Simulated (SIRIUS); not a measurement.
# A series of single points on CuI

System: CuI (2 atoms in the cell).
Method: Kohn-Sham DFT of a periodic cell, PBEsol, dojo-sr-pbesol-0.4.1-standard, no spin polarisation (SIRIUS 7.10.0).

The 7 runs differ only in the geometry, by an even scaling of the cell at fixed fractional positions. The structure derives from an entry of the Crystallography Open Database.

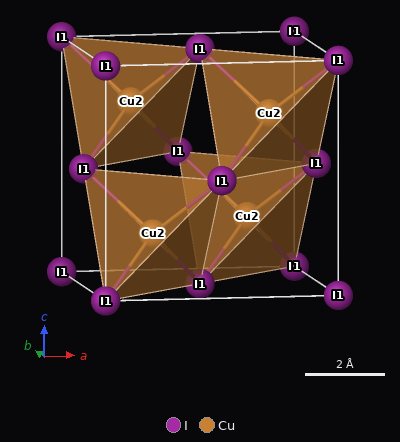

Figure 1. The structure of run 4 (polyhedral view of the cell 4 times as large as that of the calculation, set on its symmetry axes, seen slightly off an axis; polyhedra are completed across the faces of the cell; atoms are numbered from 1 in the order of the input). An atom can appear more than once, as a periodic image.

## Input of run 4
```
{
  "control": {
    "processing_unit": "cpu",
    "verbosity": 2,
    "num_bands_to_print": 21,
    "print_forces": true,
    "print_stress": true
  },
  "parameters": {
    "electronic_structure_method": "pseudopotential",
    "xc_functionals": ["XC_GGA_X_PBE_SOL", "XC_GGA_C_PBE_SOL"],
    "gk_cutoff": 9.6,
    "pw_cutoff": 19.2,
    "ngridk": [8, 8, 8],
    "shiftk": [0, 0, 0],
    "smearing": "fermi_dirac",
    "smearing_width": 0.0018374661,
    "num_bands": 21,
    "num_mag_dims": 0,
    "num_dft_iter": 100,
    "energy_tol": 1e-08,
    "density_tol": 1e-06
  },
  "iterative_solver": {
    "type": "davidson",
    "min_tolerance": 1e-09,
    "tolerance_scale": [0.1, 0.25]
  },
  "mixer": {
    "type": "anderson",
    "beta": 0.7,
    "max_history": 8
  },
  "settings": {
    "tol_ne": 1e-10,
    "pseudo_grid_cutoff": 6.5
  },
  "unit_cell": {
    "lattice_vectors": [
      [0.0, 5.728704746803, 5.728704746803],
      [5.728704746803, 0.0, 5.728704746803],
      [5.728704746803, 5.728704746803, 0.0]
    ],
    "atom_coordinate_units": "lattice",
    "atom_types": ["I", "Cu"],
    "atom_files": {
      "I": "I.json",
      "Cu": "Cu.json"
    },
    "atoms": {
      "I": [
        [0.0, 0.0, 0.0]
      ],
      "Cu": [
        [0.75, 0.75, 0.75]
      ]
    }
  }
}
```

Command:
```bash
upf_to_json I.upf
upf_to_json Cu.upf
OMP_NUM_THREADS=1 sirius.scf --input=sirius.json --output=out.json --task=0
```

Lattice vectors (Å) and fractional positions of run 4:
```
   0.000000    3.031500    3.031500
   3.031500    0.000000    3.031500
   3.031500    3.031500    0.000000
I   0.000000  0.000000  0.000000
Cu  0.750000  0.750000  0.750000
```

Run 3 differs from it as follows:
```diff
-      [0.0, 5.728704746803, 5.728704746803],
-      [5.728704746803, 0.0, 5.728704746803],
-      [5.728704746803, 5.728704746803, 0.0]
+      [0.0, 5.690255905506, 5.690255905506],
+      [5.690255905506, 0.0, 5.690255905506],
+      [5.690255905506, 5.690255905506, 0.0]
```

## Results, with one run withheld

```tsv
run	volume per atom (Å³)	free energy per atom, from the lowest run given (meV)	pressure (GPa)	gap on the mesh (eV)
1	26.188	0.00	0.26	1.14
2	26.745	0.83	−0.75	1.08
3	27.302	?	?	?
4	27.859	11.96	−2.41	0.98
5	28.417	21.50	−3.09	0.93
6	28.974	33.25	−3.68	0.89
7	29.531	46.93	−4.20	0.85
```

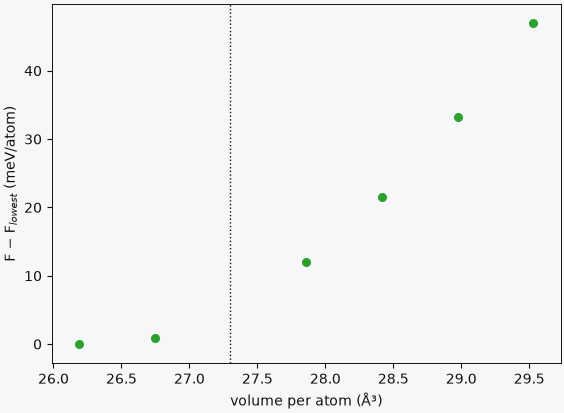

Figure 2. Free energy per atom of the runs given; the dotted line marks run 3.

Estimate the energy of run 3 from the others.

A cubic polynomial in V^(−2/3) (the Birch–Murnaghan form), fitted to the 6 runs given, misses them by at most 0.01 meV per atom. With x = V^(−2/3) − 0.10868 Å⁻², it reads F = 12.743 − 5917.4 x + 6.6407e+05 x² + 3.741e+06 x³ (meV per atom). At run 3 it gives 4.95 meV per atom, and the run itself gives 4.95. The slope of the fit gives a pressure −dF/dV of −1.62 GPa there, and the run prints −1.63 GPa. The fit has its minimum at 26.333 Å³ per atom, where V d²F/dV² gives 49.2 GPa: the bulk modulus at this level, since symmetry fixes the shape and the positions. The gap on the mesh goes, without turning, from 1.14 eV in run 1 to 0.85 eV in run 7; run 3 has 1.03 eV. These are gaps of this functional on this mesh, which can miss the band edges; they aren't the measured gap.

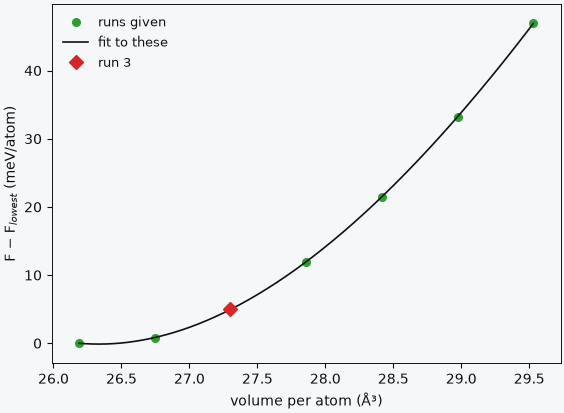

Figure 3. The fit and the withheld run.

## Some lines of the output (run 3)
```
[...]
[find] Total energy                   :    -202.41604852 (Ha),    -404.83209703 (Ry)
[find] Free energy (E-TS)             :    -202.41604853 (Ha),    -404.83209706 (Ry)
[find] band gap (eV)                  :       1.03108017
[find] Efermi                         :       0.27627629
[find] Total energy                   :    -202.41604853 (Ha),    -404.83209706 (Ry)
[find] Free energy (E-TS)             :    -202.41604854 (Ha),    -404.83209709 (Ry)
[find] band gap (eV)                  :       1.03026561
[find] Efermi                         :       0.27629306
[find] Total energy                   :    -202.41604853 (Ha),    -404.83209707 (Ry)
[find] Free energy (E-TS)             :    -202.41604855 (Ha),    -404.83209709 (Ry)
[find] band gap (eV)                  :       1.03065088
[find] Efermi                         :       0.27628467
[find] band gap (eV)                  :       1.03076095
[find] Efermi                         :       0.27628253
```

Run times: 7 timed runs behind this (PBEsol single point; inputs of 2 atoms) needed 2.4 to 2.6 min of wall time each (median 2.5 min), on one thread of Arm Neoverse N1. The hosts were shared, so the times are rough.
